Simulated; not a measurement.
# Mending a single-point calculation on Pt

System: Pt (Fm-3m, 1 atom in the cell).
Method of the first run: DFT, PBE, plane waves, PAW, no spin polarisation.

The structure derives from an entry of the Crystallography Open Database. Some settings of this run were made unusual or wrong on purpose. Text and figures count atoms from 1; the logs count them from 0 in places.

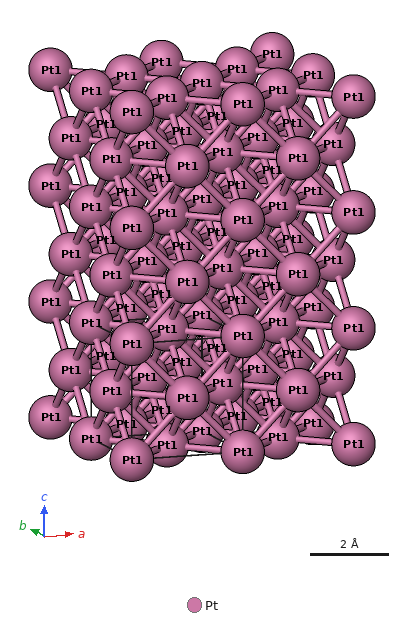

**Figure 1.** The structure as given in the input (ball-and-stick view of the cell 4 times as large as that of the calculation, set on its symmetry axes, repeated 2 × 2 × 3, seen slightly off an axis; atoms are numbered from 1 in the order of the input). An atom can appear more than once, as a periodic image. Near neighbours in the periodic cell (some may lie outside the picture): Pt has 12 Pt at 2.15 Å.

Input, the first run:
```yaml
crystal:
  lattice:
    - [0.0, 1.52179863, 1.52179863]
    - [1.52179863, 0.0, 1.52179863]
    - [1.52179863, 1.52179863, 0.0]
  atoms:
    - { symbol: Pt, position: [0.0, 0.0, 0.0] }
basis:
  ecutwfc: 420
kpoints:
  mp_grid: { grid: [18, 18, 18] }
hamiltonian:
  xc: pbe
scf:
  occupations: { method: gaussian, width: 0.1 }
  max_iter: 100
output:
  forces: true
  eigenvalues: true
  stress: true
```

Launched with:
```bash
dft run input.yaml --threads 1 --pin off --max-ram 2560MiB --backend cpu --events-out ev --progress --plain --runs-dir out
```

Hardware: 1 thread of Arm Neoverse V1, 24 GiB of memory available, shared host.

Output, shortened to warnings, some set-up lines, iterations and results (the first run):
```
Basis set: ecut = 420 eV, 137 PW (Γ), exchange–correlation on 30×30×30 points (8 copies of the dense FFT grid, shifted against one another)
Symmetry: 48 space group operations
k-points: 195 of 5832
Initial density: superposition of atomic densities (neutral atoms: chi_scale 0, normalization atom), corrected by the library's trained network
[...]
SCF iter   1: F=—  HF=-12511.481202 eV  |F-HF|=—  |Δ(HF+E_count)|=         —  Δρ=6.12e-1  dr2=1.59e1  ethr=1.77e-3  ⟨swp⟩=5.1  Hψ=15340  notcnv=0
SCF iter   2: F=—  HF=-12504.314301 eV  |F-HF|=—  |Δ(HF+E_count)|=    7.17e0  Δρ=1.14e-1  dr2=3.64e-1  ethr=1.77e-3  ⟨swp⟩=3.2  Hψ=7827  notcnv=0  defer=22
SCF iter   3: F=—  HF=-12504.503066 eV  |F-HF|=—  |Δ(HF+E_count)|=   1.89e-1  Δρ=4.02e-2  dr2=3.44e-2  ethr=1.77e-3  ⟨swp⟩=2.5  Hψ=5797  notcnv=0  defer=24
SCF iter   4: F=—  HF=-12504.576626 eV  |F-HF|=—  |Δ(HF+E_count)|=   7.36e-2  Δρ=4.50e-3  dr2=5.02e-4  ethr=1.91e-4  ⟨swp⟩=2.7  Hψ=4639  notcnv=0  defer=25
SCF iter   5: F=—  HF=-12504.577397 eV  |F-HF|=—  |Δ(HF+E_count)|=   7.72e-4  Δρ=1.84e-4  dr2=6.59e-7  ethr=2.79e-6  ⟨swp⟩=2.4  Hψ=4046  notcnv=0  defer=25
SCF iter   6: F=—  HF=-12504.577398 eV  |F-HF|=—  |Δ(HF+E_count)|=   1.40e-7  Δρ=1.58e-5  dr2=6.43e-9  ethr=5.56e-10  ⟨swp⟩=7.8  Hψ=14857  notcnv=0
SCF iter   7: F=-12504.577398 eV  HF=-12504.577398 eV  |F-HF|=1.82e-12  |Δ(HF+E_count)|=   1.12e-9  Δρ=5.77e-7  dr2=9.70e-12  ethr=3.57e-11  ⟨swp⟩=2.0  Hψ=8806  notcnv=0
SCF 1 converged in 7 iterations: F = -12504.577398 eV  dr2 = 9.70e-12
SCF converged after 7 iterations
Free energy (F): -12504.577398 eV
Harris-Foulkes:  -12504.577398 eV  (|F-HF|=1.82e-12)
Internal energy: -12504.575074 eV  (E = F + TS)
E sigma→0 (E₀):  -12504.576236 eV
Entropy (-TS):   -0.002324 eV (-2.324 meV/atom)
Fermi energy:    58.528466 eV
--- Per-component energies (eV) ---
  E_band       = 388.465598
  E_kinetic    = 713.555153
  E_local      = -439.933800  (includes V_loc(G=0)·N_el)
  E_nonlocal   = 217.965358
  E_hartree    = 266.143168
  E_xc         = -280.200462
  E_vxc        = -327.524544  (∫ρ·V_xc dr)
  E_paw        = -9468.071071  (= ΣΔE_a)
  E_vpaw       = -307.882962  (= ΣTr[D̂ρ^β])
  E_aug_tail   = 0.000144  (compensation charges beyond the density's cutoff)
  E_ewald      = -3514.033564
  E_smearing   = -0.002324  (= −TS)
  E_closure    = 0.000000  (closes the sum)
  Σ components = -12504.577398   (vs F -12504.577398, Δ=0.00e0)
--- Forces (eV/Å), atoms counted from 1 ---
  atom   1  Pt    -0.00000000     0.00000000    -0.00000000
  max |Σ_I F_I| component: 1.23e-31 eV/Å
--- Stress (GPa, compression-positive) ---
     1480.464181      -0.000000      -0.000000
        0.000000    1480.464181       0.000000
        0.000000       0.000000    1480.464181
  P = ⅓ Tr σ = 1480.4642 GPa (14804.642 kbar)
```

**What should be changed in this input?**

This input holds a deliberate fault: a lattice far too small (`crystal.lattice`). The atoms are squeezed together and the pressure is enormous. The run converged all the same; its numbers are those of the faulty input and shouldn't be used.

A run of the same system that converges differs from this input as follows (lines with − go, lines with + come):
```diff
-    - [0.0, 1.52179863, 1.52179863]
-    - [1.52179863, 0.0, 1.52179863]
-    - [1.52179863, 1.52179863, 0.0]
+    - [0.0, 1.9650045286, 1.9650045286]
+    - [1.9650045286, 0.0, 1.9650045286]
+    - [1.9650045286, 1.9650045286, 0.0]
-  max_iter: 100
```

Output, shortened to warnings, some set-up lines, iterations and results (the second run):
```
Basis set: ecut = 420 eV, 307 PW (Γ), exchange–correlation on 40×40×40 points (8 copies of the dense FFT grid, shifted against one another)
Symmetry: 48 space group operations
k-points: 195 of 5832
Initial density: superposition of atomic densities (neutral atoms: chi_scale 0, normalization atom), corrected by the library's trained network
[...]
SCF iter   1: F=—  HF=-12523.004191 eV  |F-HF|=—  |Δ(HF+E_count)|=         —  Δρ=3.07e-3  dr2=2.21e-4  ethr=1.77e-3  ⟨swp⟩=5.0  Hψ=13867  notcnv=0
SCF iter   2: F=—  HF=-12523.004598 eV  |F-HF|=—  |Δ(HF+E_count)|=   4.07e-4  Δρ=1.72e-3  dr2=7.87e-5  ethr=1.23e-6  ⟨swp⟩=2.4  Hψ=5638  notcnv=0
SCF iter   3: F=—  HF=-12523.004782 eV  |F-HF|=—  |Δ(HF+E_count)|=   1.84e-4  Δρ=2.97e-4  dr2=1.27e-5  ethr=4.37e-7  ⟨swp⟩=2.0  Hψ=3532  notcnv=0
SCF iter   4: F=—  HF=-12523.004778 eV  |F-HF|=—  |Δ(HF+E_count)|=   3.60e-6  Δρ=9.30e-5  dr2=7.00e-7  ethr=7.06e-8  ⟨swp⟩=2.6  Hψ=3604  notcnv=0
SCF iter   5: F=-12523.004779 eV  HF=-12523.004779 eV  |F-HF|=1.83e-8  |Δ(HF+E_count)|=   1.34e-7  Δρ=2.54e-5  dr2=6.15e-8  ethr=3.89e-9  ⟨swp⟩=1.7  Hψ=3207  notcnv=0
SCF iter   6: F=-12523.004779 eV  HF=-12523.004779 eV  |F-HF|=8.80e-10  |Δ(HF+E_count)|=   2.48e-9  Δρ=3.73e-6  dr2=1.63e-9  ethr=3.42e-10  ⟨swp⟩=2.2  Hψ=8559  notcnv=0
SCF 1 converged in 6 iterations: F = -12523.004779 eV  dr2 = 1.63e-9
SCF converged after 6 iterations
Free energy (F): -12523.004779 eV
Harris-Foulkes:  -12523.004779 eV  (|F-HF|=8.80e-10)
Internal energy: -12522.994043 eV  (E = F + TS)
E sigma→0 (E₀):  -12522.999411 eV
Entropy (-TS):   -0.010735 eV (-10.735 meV/atom)
Fermi energy:    23.213935 eV
--- Per-component energies (eV) ---
  E_band       = -131.292411
  E_kinetic    = 638.132871
  E_local      = -1469.280377  (includes V_loc(G=0)·N_el)
  E_nonlocal   = 199.777035
  E_hartree    = 545.865588
  E_xc         = -262.063984
  E_vxc        = -303.232332  (∫ρ·V_xc dr)
  E_paw        = -9453.980530  (= ΣΔE_a)
  E_vpaw       = -288.422538  (= ΣTr[D̂ρ^β])
  E_aug_tail   = 0.000208  (compensation charges beyond the density's cutoff)
  E_ewald      = -2721.444854
  E_smearing   = -0.010735  (= −TS)
  E_closure    = 0.000000  (closes the sum)
  Σ components = -12523.004779   (vs F -12523.004779, Δ=0.00e0)
--- Forces (eV/Å), atoms counted from 1 ---
  atom   1  Pt    -0.00000000     0.00000000     0.00000000
  max |Σ_I F_I| component: 4.11e-32 eV/Å
--- Stress (GPa, compression-positive) ---
        8.201760      -0.000000       0.000000
        0.000000       8.201760       0.000000
        0.000000       0.000000       8.201760
  P = ⅓ Tr σ = 8.2018 GPa (82.018 kbar)
```

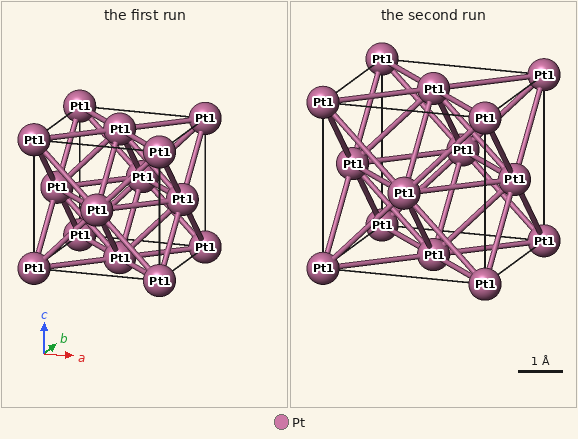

**Figure 2.** The two input geometries at one scale (ball-and-stick view of the cell 4 times as large as that of the calculation, set on its symmetry axes, seen slightly off an axis). The atoms keep their places relative to the cell (all moves are under 0.005 Å). The drawn cell changes as follows: a = b = c 3.044 → 3.930 Å (+29.1 %); the volume changes by +115.3 %. Among the contacts that change: Pt1–Pt1 2.152 → 2.779 Å.

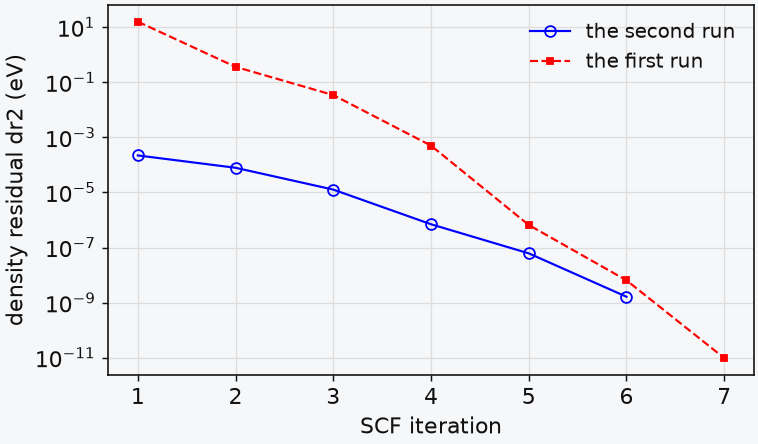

**Figure 3.** Convergence of the two runs: density residual dr2 against the SCF iteration. The second run takes 6 iterations in all, and the first run takes 7.

The two runs side by side:

```csv
quantity,the first run,the second run
outcome,converged,converged
free energy per atom (eV),−12504.5774,−12523.0048
"energy per atom, smearing taken to zero (eV)",−12504.5762,−12522.9994
gap on the mesh (eV),0.00,0.00
pressure (GPa),1480.46,8.20
volume per atom (Å³),7.05,15.17
largest force (eV/Å),0.000,0.000
SCF iterations,7,6
irreducible k-points,195,195
plane waves at Γ,137,307
wall time (shared host),1.9 s,2.1 s
```

With the same functional and potentials, the second run lies 18427.4 meV per atom lower. The pressure goes from 1480.46 to 8.20 GPa. The volume per atom goes from 7.05 to 15.17 Å³. The SCF takes 6 iterations against 7. The plane waves at Γ go from 137 to 307.

Notes on the second run: Spin–orbit coupling is left out, which matters for Pt. The cell is under a pressure of 8.2 GPa at this level, so it is not at its volume of zero pressure.
